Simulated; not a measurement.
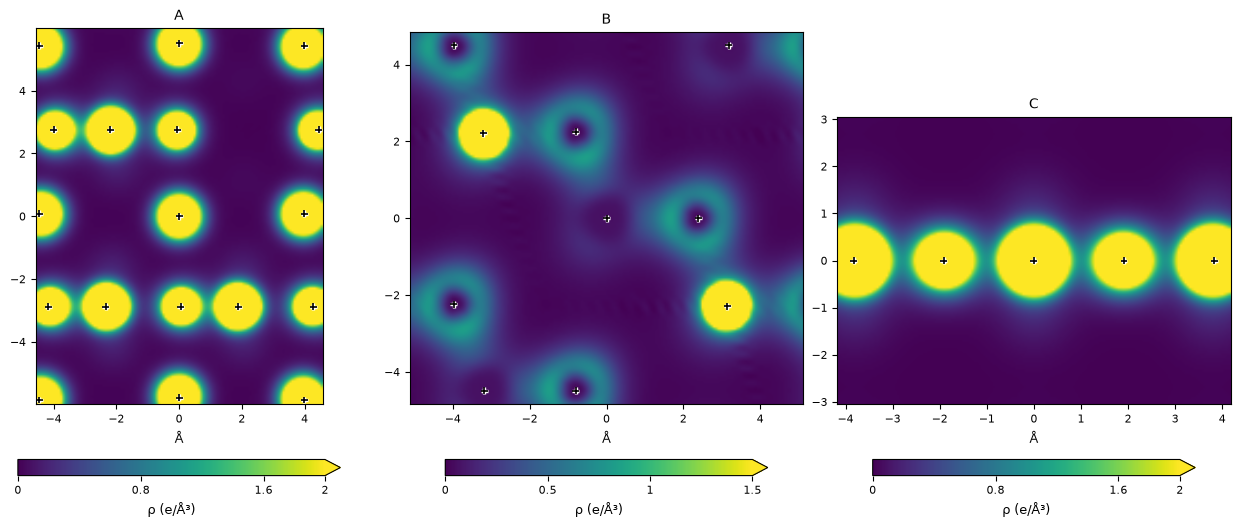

The valence electron density of 3 systems, each on a plane through atoms (crosses mark nuclei in the plane).

Theory: DFT PBE, scalar-relativistic, plane waves, PAW.

System 1: Al$_{7}$Ga$_{8}$P$_{16}$ (cell charge −2, with a compensating background) (cell with a defect), the (010) plane of the calculation cell. Spin-polarised.

System 2: WO$_{3}$, the (101) plane of the conventional cell. Space group Pm-3m; a cell that goes back to a database of computed crystals (as listed there, or changed since), not necessarily the ambient phase.

```
W O
1.0
     3.82613    0.00000    0.00000
     0.00000    3.82613    0.00000
     0.00000    0.00000    3.82613
W O
1 3
Direct
  0.00000 0.00000 0.00000
  0.00000 0.00000 0.50000
  0.00000 0.50000 0.00000
  0.50000 0.00000 0.00000
```

System 3: K$_{8}$Nb$_{7}$O$_{24}$ (cell with a defect), the (011̄) plane of the calculation cell. Spin-polarised.

```xyz
39
Lattice="0.0000 0.0000 -8.4412 7.9862 0.0000 -4.2206 0.0000 -7.9862 -4.2206" Properties=species:S:1:pos:R:3 pbc="T T T"
K     2.0436   -2.0436   -6.4200
K     2.0979   -2.0979  -10.4099
K     2.0436   -5.9426   -6.4200
K     2.0979   -5.8883  -10.4099
K     5.9426   -2.0436   -6.4200
K     5.8883   -2.0979  -10.4099
K     5.8883   -5.8883  -10.4100
K     5.9426   -5.9426   -6.4201
Nb    3.9931   -3.9931   -4.2255
Nb    3.9931   -7.9743   -8.3296
Nb    3.9931   -0.0118   -8.3296
Nb    7.9743   -3.9931   -8.3296
Nb    0.0118   -3.9931   -8.3296
Nb    0.0000    0.0000   -4.0877
Nb    0.0000    0.0000   -8.3083
O     2.0195   -3.9931   -4.4836
O     1.8317   -3.9931   -8.4916
O     1.9771   -7.9553  -12.7617
O     1.9771   -0.0308   -4.3205
O     5.9667   -3.9931  -12.9247
O     6.1545   -3.9931   -8.4916
O     6.0091   -0.0308   -4.3205
O     6.0091   -7.9553  -12.7617
O     3.9931   -2.0195   -4.4836
O     3.9931   -1.8317   -8.4916
O     3.9931   -5.9667  -12.9247
O     3.9931   -6.1545   -8.4916
O     7.9553   -1.9771  -12.7617
O     0.0308   -1.9771   -4.3205
O     0.0308   -6.0091   -4.3205
O     7.9553   -6.0091  -12.7617
O     7.9007   -3.9931  -10.6863
O     0.0855   -3.9931   -2.2451
O     0.0000    0.0000   -2.2560
O     0.0000    0.0000   -6.4766
O     3.9931   -3.9931   -6.3554
O     3.9931   -3.9931  -10.8640
O     3.9931   -7.9007  -10.6863
O     3.9931   -0.0855   -2.2451
```

> Match each panel to its system.

Panel A is system 3, K$_{8}$Nb$_{7}$O$_{24}$: the plane holds K, Nb and O. Nb–O (1.80 Å): ρ at the midpoint is about 1.4 e/Å³. Panel B is system 1, Al$_{7}$Ga$_{8}$P$_{16}$: the plane holds Al, Ga and P. Al–P (2.38 Å): ρ at the midpoint is about 0.51 e/Å³. Panel C is system 2, WO$_{3}$: the plane holds W and O. W–O (1.91 Å): ρ at the midpoint is about 1.1 e/Å³.

Wall times: PBE cell relaxation (4 atoms), 14 s on one thread of Arm Neoverse V2; PBE relaxation (2 runs, 31 to 39 atoms), 91 s to 2.3 min each on 4 threads of Arm Neoverse V1. Launch command of the longest: `dft run input.yaml --threads 4 --pin off --max-ram 6144MiB --backend cpu --events-out ev --progress --plain --runs-dir out`. Each time covers all that its run computed. The hosts were shared, and the program was a development build.
